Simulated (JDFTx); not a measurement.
# CoO (R-3m) in JDFTx: reference runs

How does CoO come out in PBE? The cell is run as given.

All numbers are computed with JDFTx 1.7.0 (patched build); they aren't measurements. Logs are shortened: lines on timing, memory, paths and dates and some standing lists are left out, and cuts for length are marked. The log counts tension as positive stress, the text compression.

**1. Starting point**

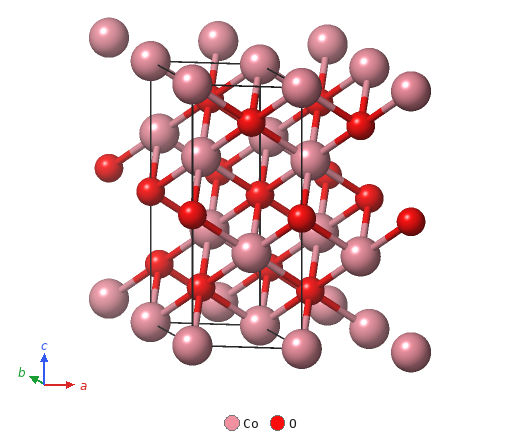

The structure, seen slightly off an axis (cobalt pink, oxygen red).

The cell is a database's computed one.

**2. Single point, PBE, collinear spin, ferromagnetic start**

The input, CoO.in:

```
lattice \
    2.8449251281    -2.8449251281     0.0000000000 \
    1.6425182886     1.6425182886    -3.2850365771 \
    4.6107936168     4.6107936168     4.6107936168
coords-type Lattice
ion Co     0.0000000000     0.0000000000     0.0000000000 1
ion O      0.5000000000     0.5000000000     0.5000000000 1

ion-species pseudo/Co.upf
ion-species pseudo/O.upf
elec-cutoff 48 384
elec-ex-corr gga-PBE
kpoint-folding 11 11 11
elec-smearing Fermi 0.0018374661
elec-n-bands 19
spintype z-spin
initial-magnetic-moments Co 2
elec-initial-magnetization 2 no
electronic-SCF nIterations 100 energyDiffThreshold 1e-09
electronic-minimize nIterations 30 energyDiffThreshold 1e-7
converge-empty-states yes
forces-output-coords Cartesian

dump-name run.$VAR
dump End Ecomponents EigStats BandEigs Kpoints Forces Stress
```

Potentials or basis: PseudoDojo-SR-PBE-0.5-standard with smoothed tails.

Launch:

```
$ jdftx -c 1 -i CoO.in -o CoO.out
```

What it wrote:

```text
*************** JDFTx 1.7.0 (patched build) ***************

Input parsed successfully to the following command list (including defaults):
[... the input with its defaults ...]

---------- Setting up symmetries ----------

Found 12 point-group symmetries of the bravais lattice
Found 12 space-group symmetries with basis
Applied RMS atom displacement 0 bohrs to make symmetries exact.

---------- Initializing the Grid ----------
R =
[      2.84493     -2.84493            0  ]
[      1.64252      1.64252     -3.28504  ]
[      4.61079      4.61079      4.61079  ]
unit cell volume = 129.273
G =
[    1.10428   0.637556   0.454237  ]
[   -1.10428   0.637556   0.454237  ]
[ -8.73998e-18   -1.27511   0.454237  ]
Minimum fftbox size, Smin = [  52  52  52  ]
Chosen fftbox size, S = [  54  54  54  ]

---------- Initializing tighter grid for wavefunction operations ----------
R =
[      2.84493     -2.84493            0  ]
[      1.64252      1.64252     -3.28504  ]
[      4.61079      4.61079      4.61079  ]
unit cell volume = 129.273
G =
[    1.10428   0.637556   0.454237  ]
[   -1.10428   0.637556   0.454237  ]
[ -8.73998e-18   -1.27511   0.454237  ]
Minimum fftbox size, Smin = [  36  36  36  ]
Chosen fftbox size, S = [  36  36  36  ]

---------- Exchange Correlation functional ----------
Initalized PBE GGA exchange.
Initalized PBE GGA correlation.

---------- Setting up pseudopotentials ----------
Width of ionic core gaussian charges (only for fluid interactions / plotting) set to 0

Reading pseudopotential file 'pseudo/Co.upf':
  'Co' pseudopotential, 'PBE' functional
  Generated using ONCVPSP code by D. R. Hamann
  17 valence electrons, 4 orbitals, 6 projectors, 1001 radial grid points, with lMax = 2
    3S    l: 0   occupation:  2.0   eigenvalue: -3.763303
    3P    l: 1   occupation:  6.0   eigenvalue: -2.412101
    3D    l: 2   occupation:  7.0   eigenvalue: -0.301498
    4S    l: 0   occupation:  2.0   eigenvalue: -0.201022
  Core radius for overlap checks: 1.60 bohrs.

Reading pseudopotential file 'pseudo/O.upf':
  'O' pseudopotential, 'PBE' functional
  Generated using ONCVPSP code by D. R. Hamann
  6 valence electrons, 2 orbitals, 5 projectors, 936 radial grid points, with lMax = 2
    2S    l: 0   occupation:  2.0   eigenvalue: -0.880572
    2P    l: 1   occupation:  4.0   eigenvalue: -0.331869
  Core radius for overlap checks: 1.39 bohrs.

Initialized 2 species with 2 total atoms.

Folded 1 k-points by 11x11x11 to 1331 k-points.

---------- Setting up k-points, bands, fillings ----------
Reduced to 146 k-points under symmetry.
Computing the number of bands and number of electrons
Calculating initial fillings.
nElectrons:  23.000000   nBands: 19   nStates: 292

----- Setting up reduced wavefunction bases (one per k-point) -----
average nbasis = 2053.391 , ideal nbasis = 2053.354

---------- Setting up ewald sum ----------
Optimum gaussian width for ewald sums = 1.821976 bohr.
Real space sum over 1331 unit cells with max indices [  5  5  5  ]
Reciprocal space sum over 2197 terms with max indices [  6  6  6  ]

---------- Allocating electronic variables ----------
Initializing wave functions:  linear combination of atomic orbitals
Note: number of bands (19) exceeds available atomic orbitals (14)
Co (M=2) pseudo-atom majority spin occupations:   s ( 1 0.5 )  p ( 3 )  d ( 5 )
Co (M=2) pseudo-atom minority spin occupations:   s ( 1 0 )  p ( 3 )  d ( 3.5 )
O pseudo-atom occupations:   s ( 2 )  p ( 4 )
	FillingsUpdate:  mu: +1.147026817  nElectrons: 23.000000  magneticMoment: [ Abs: 0.14952  Tot: +0.14903 ]
LCAOMinimize: Iter:   0  F: -149.6171409670878916  |grad|_K:  1.228e-02  alpha:  1.000e+00
	FillingsUpdate:  mu: +1.117161874  nElectrons: 23.000000  magneticMoment: [ Abs: 0.14013  Tot: +0.14013 ]
LCAOMinimize: Iter:   1  F: -155.1961361319695243  |grad|_K:  9.403e-03  alpha:  3.267e-01  linmin: -1.936e-01  cgtest:  5.266e-01
	FillingsUpdate:  mu: +0.587036657  nElectrons: 23.000000  magneticMoment: [ Abs: 2.44657  Tot: +2.44657 ]
[... 33 lines of inner loops ...]
LCAOMinimize: Iter:  14  F: -158.4449661294658824  |grad|_K:  3.057e-06  alpha:  3.727e-01  linmin: -9.361e-04  cgtest:  1.342e-03
	FillingsUpdate:  mu: +0.541426527  nElectrons: 23.000000  magneticMoment: [ Abs: 2.97197  Tot: +2.96007 ]
LCAOMinimize: Iter:  15  F: -158.4449664509976685  |grad|_K:  4.592e-07  alpha:  6.518e-01  linmin:  9.562e-04  cgtest:  9.735e-02
LCAOMinimize: Converged (|Delta F|<1.000000e-06 for 2 iters).

-------- Electronic minimization -----------
Will mix electronic density at each iteration.
	FillingsUpdate:  mu: +0.541426527  nElectrons: 23.000000  magneticMoment: [ Abs: 2.97197  Tot: +2.96007 ]
	FillingsUpdate:  mu: +0.539835439  nElectrons: 23.000000  magneticMoment: [ Abs: 2.97197  Tot: +2.96007 ]
SCF: Cycle:  0   F: -158.467237834927175   dF: -2.227e-02   |Residual|: 6.863e-02   |deigs|: 7.064e-02
	FillingsUpdate:  mu: +0.526763916  nElectrons: 23.000000  magneticMoment: [ Abs: 2.98973  Tot: +2.97144 ]
SCF: Cycle:  1   F: -158.469397691366453   dF: -2.160e-03   |Residual|: 1.445e-02   |deigs|: 1.459e-02
	FillingsUpdate:  mu: +0.526595011  nElectrons: 23.000000  magneticMoment: [ Abs: 2.99919  Tot: +2.97948 ]
SCF: Cycle:  2   F: -158.469437502252163   dF: -3.981e-05   |Residual|: 6.631e-03   |deigs|: 1.841e-03
	FillingsUpdate:  mu: +0.526821762  nElectrons: 23.000000  magneticMoment: [ Abs: 3.00541  Tot: +2.98455 ]
SCF: Cycle:  3   F: -158.469443266311089   dF: -5.764e-06   |Residual|: 3.350e-03   |deigs|: 7.393e-04
	FillingsUpdate:  mu: +0.527404463  nElectrons: 23.000000  magneticMoment: [ Abs: 3.00658  Tot: +2.98431 ]
SCF: Cycle:  4   F: -158.469444713559682   dF: -1.447e-06   |Residual|: 1.041e-03   |deigs|: 6.330e-04
	FillingsUpdate:  mu: +0.527329004  nElectrons: 23.000000  magneticMoment: [ Abs: 3.00581  Tot: +2.98409 ]
SCF: Cycle:  5   F: -158.469444928751898   dF: -2.152e-07   |Residual|: 4.408e-04   |deigs|: 2.260e-04
	FillingsUpdate:  mu: +0.527346615  nElectrons: 23.000000  magneticMoment: [ Abs: 3.00506  Tot: +2.98349 ]
SCF: Cycle:  6   F: -158.469445001041180   dF: -7.229e-08   |Residual|: 1.748e-04   |deigs|: 2.145e-04
	FillingsUpdate:  mu: +0.527365028  nElectrons: 23.000000  magneticMoment: [ Abs: 3.00515  Tot: +2.98356 ]
SCF: Cycle:  7   F: -158.469445007215569   dF: -6.174e-09   |Residual|: 8.638e-05   |deigs|: 1.852e-04
	FillingsUpdate:  mu: +0.527361696  nElectrons: 23.000000  magneticMoment: [ Abs: 3.00518  Tot: +2.98359 ]
SCF: Cycle:  8   F: -158.469445009777019   dF: -2.561e-09   |Residual|: 3.303e-05   |deigs|: 1.667e-04
	FillingsUpdate:  mu: +0.527364065  nElectrons: 23.000000  magneticMoment: [ Abs: 3.00518  Tot: +2.98359 ]
SCF: Cycle:  9   F: -158.469445010182085   dF: -4.051e-10   |Residual|: 1.949e-05   |deigs|: 1.015e-04
	FillingsUpdate:  mu: +0.527363928  nElectrons: 23.000000  magneticMoment: [ Abs: 3.00519  Tot: +2.98360 ]
SCF: Cycle: 10   F: -158.469445010340991   dF: -1.589e-10   |Residual|: 8.281e-06   |deigs|: 1.729e-04
SCF: Converged (|Delta E|<1.000000e-09 for 2 iters).

Setting wave functions to eigenvectors of Hamiltonian
Converging empty states (this may take a while): |deigs|: 1.690e-03

# Stress tensor in Cartesian coordinates [Eh/a0^3]:
[ -3.22387e-06            0            0  ]
[            0 -3.22387e-06            0  ]
[            0            0  8.53674e-06  ]

# Ionic positions in lattice coordinates:
ion Co   0.000000000000000   0.000000000000000   0.000000000000000 1
ion O   0.500000000000000   0.500000000000000   0.500000000000000 1

# Forces in Cartesian coordinates:
force Co  -0.000000000000000  -0.000000000000000   0.000000000000000 1
force O  -0.000000000000000  -0.000000000000000   0.000000000000000 1

# Energy components:
   Eewald =     -106.6716796414786756
       EH =       45.4444213927933873
     Eloc =     -133.6708505047756432
      Enl =      -21.7210696119108135
      Exc =      -32.2408946860670653
 Exc_core =       11.0641211423741108
       KE =       79.3276500991372160
-------------------------------------
     Etot =     -158.4683018099274818
       TS =        0.0011432004135135
-------------------------------------
        F =     -158.4694450103409906

IonicMinimize: Iter:   0  F: -158.469445010340991  |grad|_K:       -nan
IonicMinimize: None of the convergence criteria satisfied after 0 iterations.

#--- Lowdin population analysis ---
# oxidation-state Co +1.124
# magnetic-moments Co +2.583
# oxidation-state O -1.002
# magnetic-moments O +0.407

Dumping 'run.eigStats' ...
	eMin: -3.029944 at state 0 ( [ +0.000000 +0.000000 +0.000000 ] spin 1 )
	HOMO: +0.527195 at state 275 ( [ +0.272727 +0.454545 +0.454545 ] spin -1 )
	mu  : +0.527364
	LUMO: +0.527367 at state 279 ( [ +0.272727 -0.454545 -0.454545 ] spin -1 )
	eMax: +1.575324 at state 176 ( [ +0.000000 +0.363636 +0.363636 ] spin -1 )
	HOMO-LUMO gap: +0.000173
	Optical gap  : +0.001400 at state 207 ( [ +0.090909 +0.272727 -0.181818 ] spin -1 )
Done!
```

It took 15 min on 1 thread of Intel Xeon at 2.70GHz, shared host; peak memory 0.52 GiB.

Results:

```yaml
Free_energy: -4312.1733 eV
Pressure: 0.0 GPa
Band_gap_on_the_k_mesh: none (metal or under the smearing width)
Net_moment: 2.98 μB per cell
Absolute_moment: 3.01 μB per cell
Site_moments: Co +2.58; O +0.41 μB
Loewdin_charges: Co +1.12; O -1.00 e
```

Levels at points of the mesh, in eV from the Fermi level:
Spin up:
```tsv
k point	band 11	band 12	band 13	band 14
(0.00, 0.00, 0.00)	-3.25	-3.22	-3.20	0.99
```
Spin down:
| k point | band 8 | band 9 | band 10 | band 11 | band 12 | band 13 |
| --- | --- | --- | --- | --- | --- | --- |
| (0.00, 0.00, 0.00) | -2.59 | -1.12 | -1.12 | -1.09 | 0.04 | 0.04 |

Caveat: the atomic charges don't sum to the cell's charge; a cell with one magnetic atom can't hold antiferromagnetic order, which such compounds often take; semilocal functionals often make such compounds metallic where correlation or magnetic order opens a gap, which also shifts bond lengths. With open d or f shells a metallic result of PBE can be an artefact of self-interaction; +U or a hybrid may open a gap.
